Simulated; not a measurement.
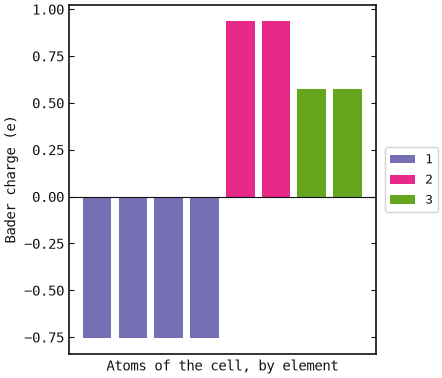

Bader charges of the atoms (positive: electrons lost).

Structure: InGaSe2, space group I4/mcm (No. 140), 8 atoms in the cell.

Method: DFT PBEsol, scalar-relativistic, plane waves, PAW, no spin polarisation, 8×8×8 k mesh, 420 eV cutoff, Gaussian smearing of 0.1 eV.

Which number is which element?

Answer. 1 is Se; 2 is Ga; 3 is In. The Bader charges are Ga +0.94 e, In +0.57 e and Se −0.75 e.

Time and hardware: the PBEsol single point behind this (8 atoms in its input) took 2 min on one thread of AMD EPYC 9R45 (Zen 5), with a peak memory of 1.4 GiB. The host was shared, and the program was a development build.
